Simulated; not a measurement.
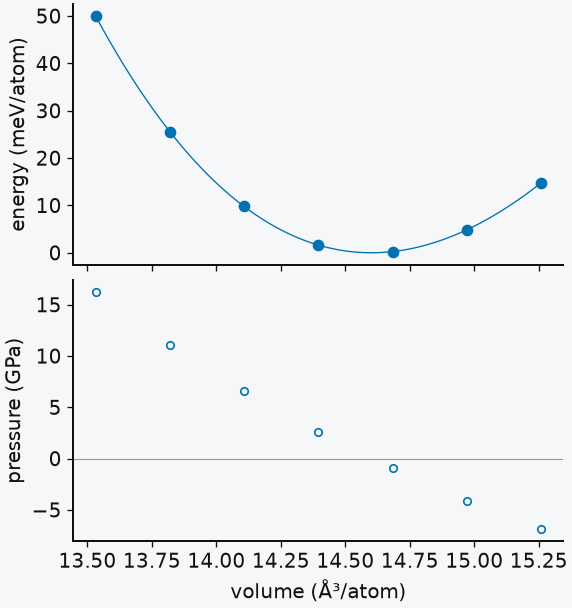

The picture above shows the energy and pressure against volume for ZnPt, space group P4/mmm (No. 123).

Cell as given: a = 2.864 Å, b = 2.864 Å, c = 3.510 Å, α = 90.00°, β = 90.00°, γ = 90.00°; 2 atoms.

Computed with an electronic-structure code: all-electron LAPW DFT, no spin polarisation; energies at scaled volumes of the given cell, shape and fractions fixed, counted from the fit's minimum, third-order Birch-Murnaghan fit. Level: PBE.

- k mesh: 9×9×8
- occupations: Fermi–Dirac
- smearing width: 0.05 eV
- potentials: all electron LAPW, scalar relativistic
- program settings: basis error eV/atom 0.0005

Give the values behind the plot as a table.

| volume (Å³/atom) | energy (meV/atom) | pressure (GPa) |
| --- | --- | --- |
| 13.53 | 50.00 | 16.21 |
| 13.82 | 25.56 | 11.10 |
| 14.11 | 9.77 | 6.58 |
| 14.40 | 1.62 | 2.57 |
| 14.68 | 0.25 | −0.97 |
| 14.97 | 4.87 | −4.10 |
| 15.26 | 14.78 | −6.87 |

Limits of the calculation: spin-orbit coupling left out, heavy elements; the atomic fractions, and in a volume scan the shape, are frozen while scaling, which makes layered, chain and framework solids too stiff.

The PBE equation of state behind this (2 atoms in its input) took 1.9 min on one thread of Intel Xeon 6975P-C (Granite Rapids). The host was shared, and the program was a development build.
